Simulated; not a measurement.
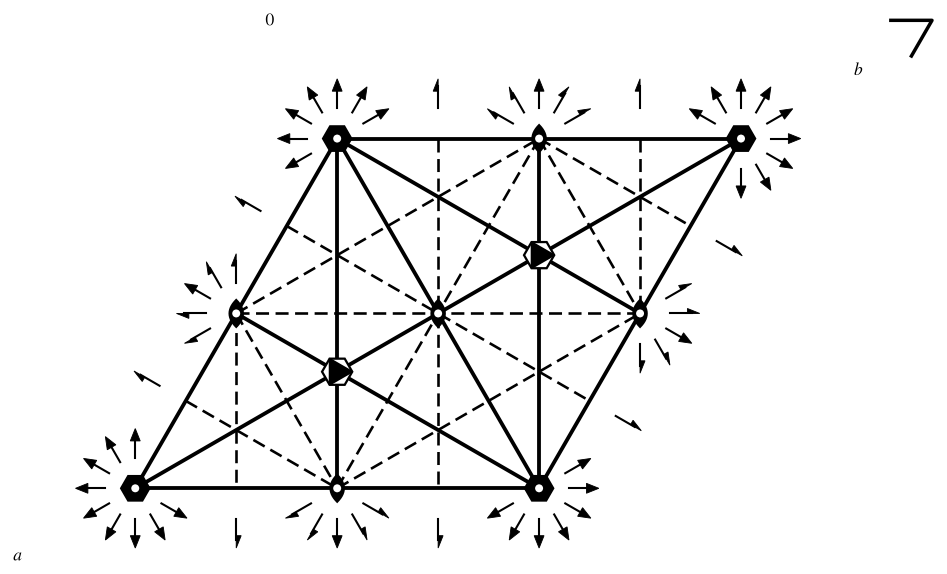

Symmetry elements of a space group, projected down c, computed from the operations of a computed or model structure of composition Ba.

Graphical symbols as in the International Tables (origin upper left, heights as fractions; handed screw axes are marked by their printed symbols).

**Identify the space group.**

P6/mmm, No. 191; primitive hexagonal, point group 6/mmm, 24 general positions a cell.

**List the elements shown.**

−6 axes along c at (1/3, 2/3), (2/3, 1/3); 6 axes along c at (0, 0); 2 axes along c at (0, 1/2), (1/2, 0), (1/2, 1/2); inversion centres at (0, 0), (0, 1/2), (1/2, 0), (1/2, 1/2); mirror planes holding c and [1 1 0] or [1 2 0] or [2 1 0] or [−1 1 0]; in-plane glide planes holding c and [1 1 0] or [1 2 0] or [2 1 0] or [−1 1 0]; mirror planes normal to a*, at x = 0; b glide planes normal to a*, at x = 1/2; mirror planes normal to b*, at y = 0; a glide planes normal to b*, at y = 1/2; a mirror plane normal to c at height 0; 2 axes along [1 1 0] at height 0; 2 axes along [1 2 0] at height 0; 2 axes along [2 1 0] at height 0; 2 axes along [−1 1 0] at height 0; 2 axes along a at height 0; 2 axes along b at height 0; 2₁ axes along [1 1 0] at height 0; 2₁ axes along [1 2 0] at height 0; 2₁ axes along [2 1 0] at height 0; 2₁ axes along [−1 1 0] at height 0; 2₁ axes along a at height 0; 2₁ axes along b at height 0. Heights repeat every half period; positions are (a, b) fractions, modulo 1.

Run time: the PBE+D3(BJ) fixed-volume relaxation behind this took 24 s of wall time on one thread (processor not recorded). The program was a development build.
